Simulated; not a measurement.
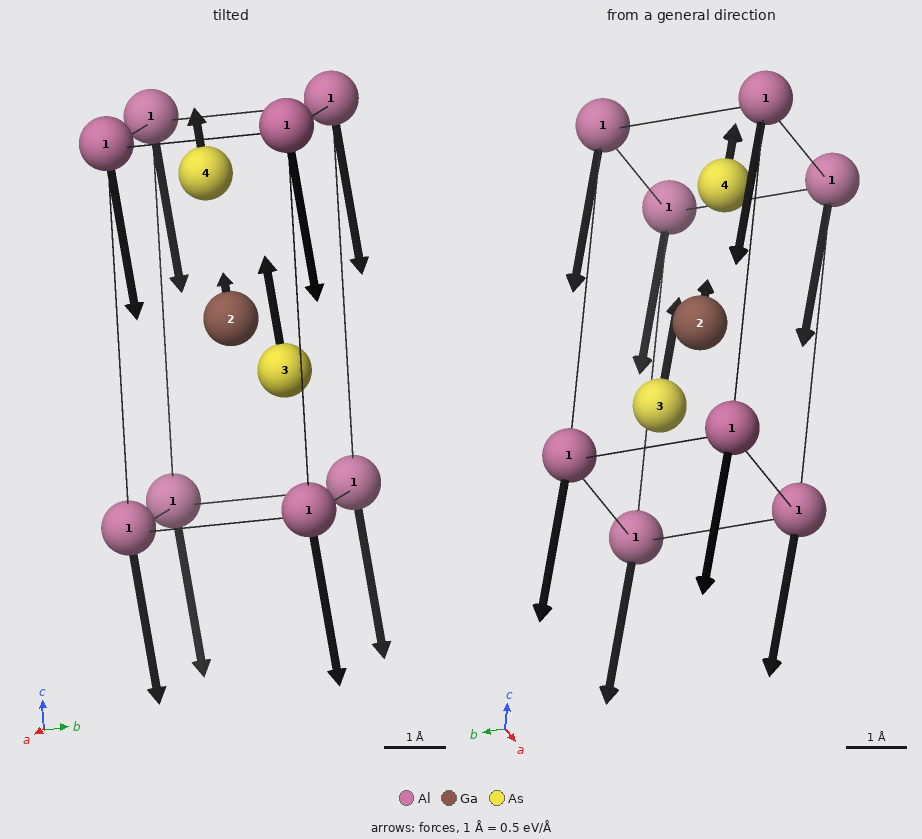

Spheres-only representation of a periodic structure, projected slightly off an axis and from a general direction. Atoms at the boundary of the cell (the run's own, in a reduced setting) (the box) are drawn once for each face, edge or corner they touch. The arrows are the computed forces on the atoms.

System: AlGaAs₂. Setup: unnamed code, DFT PBEsol, scalar-relativistic, plane waves, PAW; a basis cut at 420 eV, k-points about 0.15 Å⁻¹ apart, Gaussian smearing of 0.05 eV, no spin polarisation.

> Would an optimiser stop at this geometry?

No. The atoms still feel forces of up to about 1.3 eV/Å, far above a usual threshold of 0.01 to 0.03 eV/Å.

> Which atom is furthest from force balance?

Al1, about 1.3 eV/Å.

The structure was taken from a structure listed in the Materials Project. The cell was then strained or its atoms displaced on purpose. A calculation with the program used it as input.

Run time: the PBEsol single point behind this (4 atoms in its input) needed 12 s (wall time) on one thread of AMD EPYC 9R45 (Zen 5), with a peak memory of 0.65 GiB. The host was shared, so the time is rough. The program was a development build.
